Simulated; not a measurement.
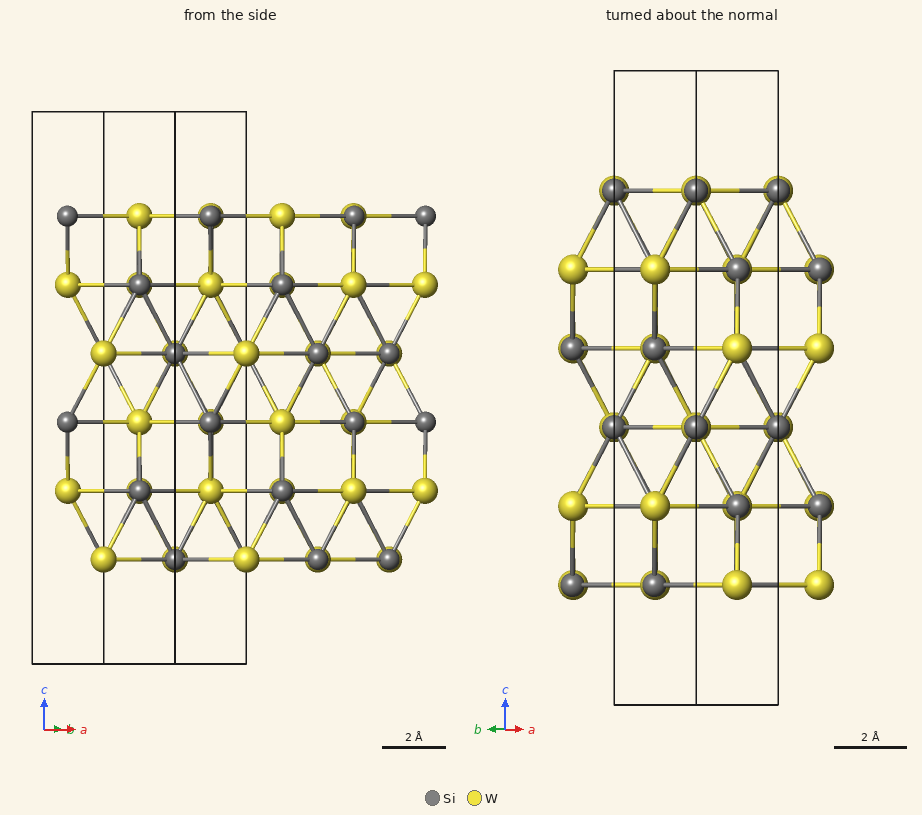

A ball-and-stick picture of a periodic slab, seen from the side and turned about the normal. The surface normal points up in side views; the box is the simulation cell. 2×2 cells are drawn in the plane, with atoms at the edges repeated.

The cell holds 12 Si, 6 W.

### What do the upper and lower surfaces expose?

The top face ends in Si and W, the bottom face in Si and W. The two faces are alike.

### What is the thickness of the slab?

About 11 Å from the lowest to the highest atom, with about 7 Å of vacuum to the next image.

### Give the sequence of planes from the top.

Six planes: Si2W / Si2W / Si2W / Si2W / Si2W / Si2W.

The initial geometry was a structure listed in the Materials Project. The crystal was then opened or pressed together across a cut. An electronic-structure calculation with the program was run on it.

At this level of theory the run's own cell isn't at rest (forces up to 2.5 eV/Å), so its distances can differ from those at equilibrium, the more so the softer the solid.

Timing: the PBEsol single point behind this (18 atoms in its input) needed 31 s of wall time on 2 threads of AMD EPYC 9R45 (Zen 5), with a peak memory of 1.4 GiB. The host was shared, and the program was a development build.
